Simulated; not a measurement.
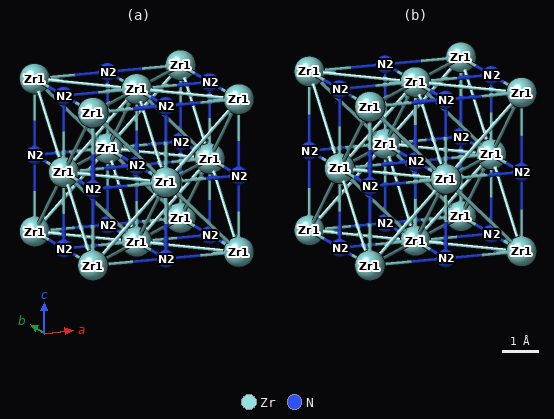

The structure of crystalline ZrN (a generated structure, set up in Fm-3m) (coarse preliminary run) before (left) and after (right) a relaxation, at one scale.

A ball-and-stick model of the conventional cell (4 times the calculation's cell), seen slightly off an axis. Lengths and directions refer to the drawn axes.

Case: Ti → Zr on all its sites, cell and atoms relaxed.

The calculation used DFT PBEsol, scalar-relativistic, plane waves, PAW. (plane-wave cutoff 420 eV; k-point mesh 8 × 8 × 8; occupations gaussian; smearing width 0.1 eV; no spin polarisation; cell and atoms relaxed; force threshold 0.05 eV/Å; at most 60 steps)

Question: Summarise the run.

Answer: The atoms keep their places relative to the cell (all moves are under 0.005 Å). The drawn cell changes as follows: a = b = c 4.383 → 4.553 Å (+3.9 %); the volume changes by +12.2 %. Near-neighbour distances that change, for instance: Zr1–Zr1 3.099 → 3.220 Å, Zr1–N2 2.191 → 2.277 Å. The space group stays Fm-3m (No. 225). The energy falls by 143 meV per atom in 4 accepted moves (6 points after the start). All forces vanish by symmetry, so only the cell relaxes. The pressure goes from 39.49 to 0.02 GPa. At 2 points the geometry stayed and the basis and grid were re-selected for the new cell (energy shift of 5.5 meV per atom at most each time). The run took 11 s on 1 thread of Arm Neoverse N1, on a shared host, peak memory 0.28 GiB.
